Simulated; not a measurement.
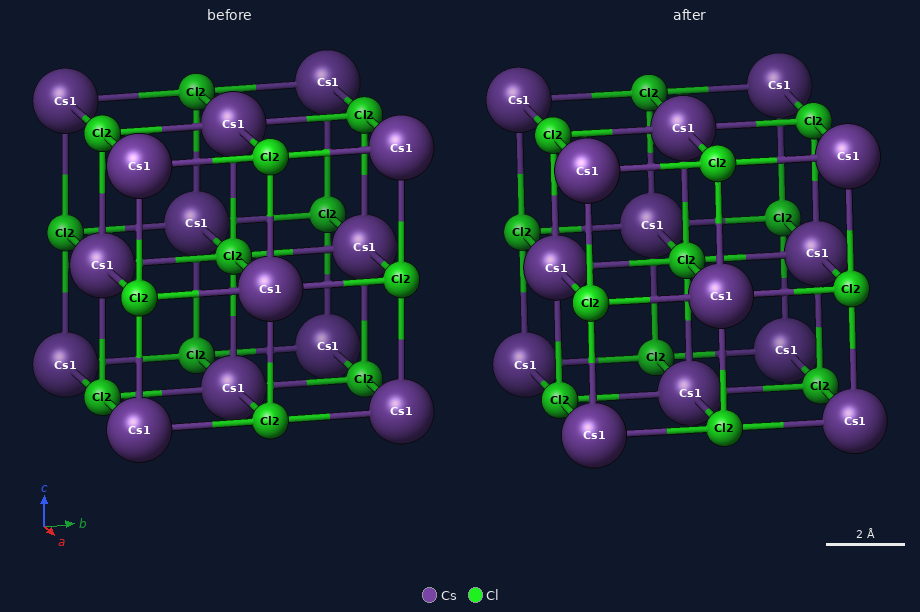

Left: a crystal of CsCl (set up in Fm-3m). Right: the same structure after one change, at the same scale. The picture is a ball-and-stick view of the conventional cell (4 times the calculation's cell), seen slightly off an axis. Lengths and directions refer to the drawn axes.

Method: DFT, PBE, all-electron PAW with datasets made for the crystal, scalar-relativistic. Settings: plane-wave cutoff 200 eV; k-point mesh 6 × 6 × 6; occupations fermi dirac; smearing width 0.02 eV; no spin polarisation.

Question: What was changed?

Answer: The cell is strained by −4.0 % along [1 1 1] and +2.0 % across it (volume −0.1 %), the atoms keeping their fractional coordinates. No relaxation follows.

Question: What does the change do?

Answer: The energy rises by 2.4 meV per atom. The pressure goes from 0.3 to 0.3 GPa. The principal stresses (compression positive) are 0.6 GPa along [1 1 1] and 0.2 GPa across it. All forces vanish by symmetry. The gap on the k-mesh: 4.91 eV before, 4.88 eV after. The space group (tolerance 0.01 Å) goes from Fm-3m (No. 225) to R-3m (No. 166).

Of two timed runs behind this (inputs of 2 atoms), the shorter took 5.4 s of wall time and the longer 6.3 s, on one thread (processor not recorded). The program was a development build.
